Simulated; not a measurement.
System: TiO₂, space group I4_1/amd (No. 141).

Starting cell:
```
CELL_PARAMETERS angstrom
-1.88469 1.88469 4.77737
1.88469 -1.88469 4.77737
1.88469 1.88469 -4.77737
ATOMIC_POSITIONS crystal
Ti 0.00000 0.00000 0.00000
Ti 0.75000 0.25000 0.50000
O 0.95749 0.45749 0.50000
O 0.20749 0.20749 0.00000
O 0.54251 0.04251 0.50000
O 0.79251 0.79251 0.00000
```

Computed with an electronic-structure code: perturbation theory at the zone centre of a relaxed insulator, optical modes (intensities summed over a level), dielectric tensors and Born charges, a negative frequency is imaginary, spin-unpolarised plane waves. Level: PBEsol.

periodic directions 3; potentials PAW; wave cutoff 420 eV; k mesh 8×8×8.

What does the calculation give for the infrared spectrum of the zone-centre phonons?

The strongest infrared line is at 227.7 cm⁻¹, followed by 417.9 (77 % of it) and 328.0 (54 % of it).

| frequency (cm⁻¹) | degeneracy | infrared ((debye/Å)²/amu) |
| --- | --- | --- |
| 133.7 | 2 | 0 |
| 168.8 | 2 | 0 |
| 227.7 | 2 | 147 |
| 328.0 | 1 | 78.9 |
| 372.8 | 1 | 0 |
| 417.9 | 2 | 113 |
| 489.7 | 1 | 0 |
| 511.9 | 1 | 0 |
| 537.2 | 1 | 0 |
| 618.4 | 2 | 0 |

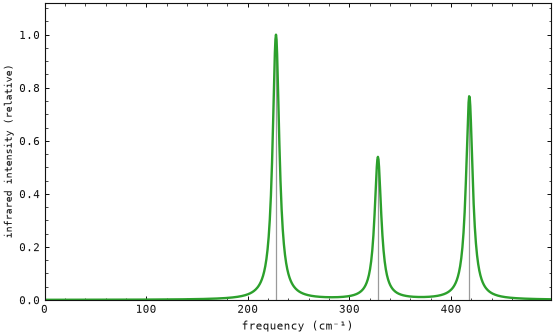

Lines are broadened by Lorentzians of 8 cm⁻¹ full width; the spectrum is scaled to its strongest line. These are zero-field (TO) frequencies; inactive modes don't show.

Cost: the PBEsol phonon run behind this needed 3.8 min of wall time on 4 threads of Arm Neoverse V1, with a peak memory of 2.5 GiB. Command: `dft run input.yaml --threads 4 --pin off --max-ram 6451MiB --backend cpu --events-out ev --progress --plain --runs-dir out`. The host was shared, so the time is rough. The program was a development build.
